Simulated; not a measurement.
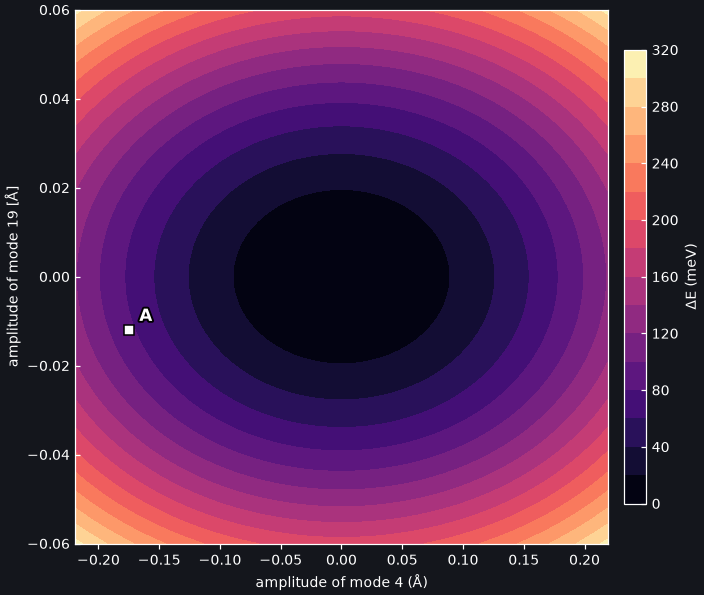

InP3 (R-3m, No. 166; 8 atoms in the cell). The energy is mapped over two normal modes frozen in (zone-centre modes of the 8-atom cell of this scan). The first coordinate is: amplitude of mode 4 (73 cm⁻¹), largest displacement; the second: amplitude of mode 19 (390 cm⁻¹), largest displacement. Nothing is relaxed (the cell and all other modes fixed). Grid: 11 × 11 points; 36 points were computed and 85 follow by symmetry. Points are written as (first, second). All energies are given in meV per cell relative to the lowest grid point. All numbers below come from an electronic-structure code, DFT LDA, scalar-relativistic, plane waves, PAW. Settings: cutoff 420 eV, k-mesh 9×9×9, gaussian smearing 0.15 eV, no spin polarisation.

Drawn: filled contours, the point A. Between grid points the surface is interpolated.

Is A at rest? If not, where is it pushed?

Answer. A, at (−0.175 Å, −0.012 Å), is not a stationary point. The computed force is 880 meV for each Å towards larger values of the first coordinate and 1200 meV for each Å towards larger values of the second coordinate.

PAW datasets: the set soft_1.

Time and hardware: the run behind this (8 atoms in its input) took 30 min of wall time on 4 threads of Arm Neoverse V1. The command was `dft run input.yaml --threads 4 --pin off --max-ram 8192MiB --backend cpu --events-out ev --progress --plain --runs-dir out`. The host was shared, so the time is rough. The program was a development build.
